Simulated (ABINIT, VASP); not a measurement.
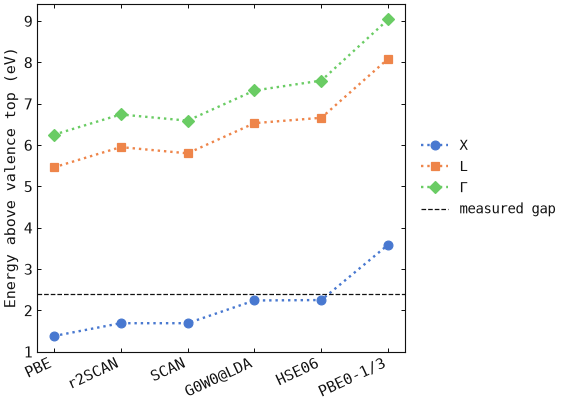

Lowest conduction level at each named k point, counted from the valence-band top at Γ, by several methods on one cell of zincblende SiC, space group F-43m, 2 atoms in the primitive cell; cubic a = 4.358 Å. All runs are without spin-orbit coupling and carry no moments. The dashed line is the measured gap, 2.40 eV (doi:10.1038/s41598-020-64415-4).

**How far does each method lie from the measured gap?**

The misses are −1.02 eV for PBE, −0.71 eV for r2SCAN, −0.71 eV for SCAN, −0.16 eV for G0W0@LDA, −0.15 eV for HSE06 and +1.19 eV for PBE0-1/3. The measured value also holds zero-point and thermal shifts, which these runs lack.

**How do the methods rank at X?**

From low to high: PBE 1.38, r2SCAN 1.69, SCAN 1.69, G0W0@LDA 2.24, HSE06 2.25, PBE0-1/3 3.59 eV. Too close to rank are r2SCAN against SCAN (different potentials and cutoffs) and G0W0@LDA against HSE06 (different potentials, meshes and cutoffs).

**Do the methods agree on which of these conduction levels is lowest?**

Yes: all put it at X.

```
  method  program  X (eV)  L (eV)  Γ (eV)
     PBE   ABINIT    1.38    5.46    6.25
  r2SCAN   ABINIT    1.69    5.95    6.74
    SCAN   ABINIT    1.69    5.80    6.59
G0W0@LDA     VASP    2.24    6.53    7.32
   HSE06     VASP    2.25    6.66    7.56
PBE0-1/3   ABINIT    3.59    8.09    9.04
```

Settings. PBE: SG15 NC PBE v1.2, 10×10×10 k mesh, 1116 eV cutoff, Fermi-Dirac smearing of 0.05 eV (ABINIT). r2SCAN: JTH PAW PBE v2.0, 10×10×10 k mesh, 653 eV cutoff, Fermi-Dirac smearing of 0.05 eV (ABINIT 10.8.3 (patched build)). SCAN: SG15 NC PBE v1.2, 10×10×10 k mesh, 1333 eV cutoff, Fermi-Dirac smearing of 0.05 eV (ABINIT 10.8.3 (patched build)). G0W0@LDA: LDA, VASP PAW LDA potentials, release 64 (Si_GW, C_GW), 6×6×6 k mesh, 500 eV cutoff, Gaussian smearing of 0.01 eV (VASP), G0W0 with GW iterations 1, cutoff of the response function 200 eV, frequency points 50 and empty bands 132. HSE06: VASP PAW PBE potentials, release 64 (Si, C), 8×8×8 k mesh, 520 eV cutoff, Gaussian smearing of 0.02 eV (VASP). PBE0-1/3: SPMS NC PBE v1.0, 8×8×8 k mesh, 816 eV cutoff, fixed occupations (ABINIT).

These are six of the 48 methods that were run on this cell. Runs that lie over 0.07 eV from the median of the programs for their method weren't drawn. The runs come from different programs and meshes, which adds differences of its own. LDA, GGA and most meta-GGA functionals understate gaps. r2SCAN and HSE06: the PAW data sets were made with another functional. SCAN and PBE0-1/3: the potentials were made for another functional. HSE06 and PBE0-1/3: the k mesh is thin for exact exchange. G0W0@LDA: bands, screening cutoff and mesh are small and nothing is extrapolated, so the quasiparticle values aren't converged. The GW values are at finite bands, cutoffs and mesh, short of the basis limit.

Wall times: PBE band structure in ABINIT, 62 s on one thread; SCAN band structure in ABINIT, 2.6 min on one thread; r2SCAN band structure in ABINIT, 2.8 min on one thread; PBE0-1/3 single point in ABINIT, 8.1 min on 4 MPI ranks. Between them, the runs used 1 to 4 threads or MPI ranks of various AMD EPYC, Arm Neoverse and Intel Xeon processors. The times give a sense of scale, and aren't a controlled comparison. The hosts were shared, so the times are rough.
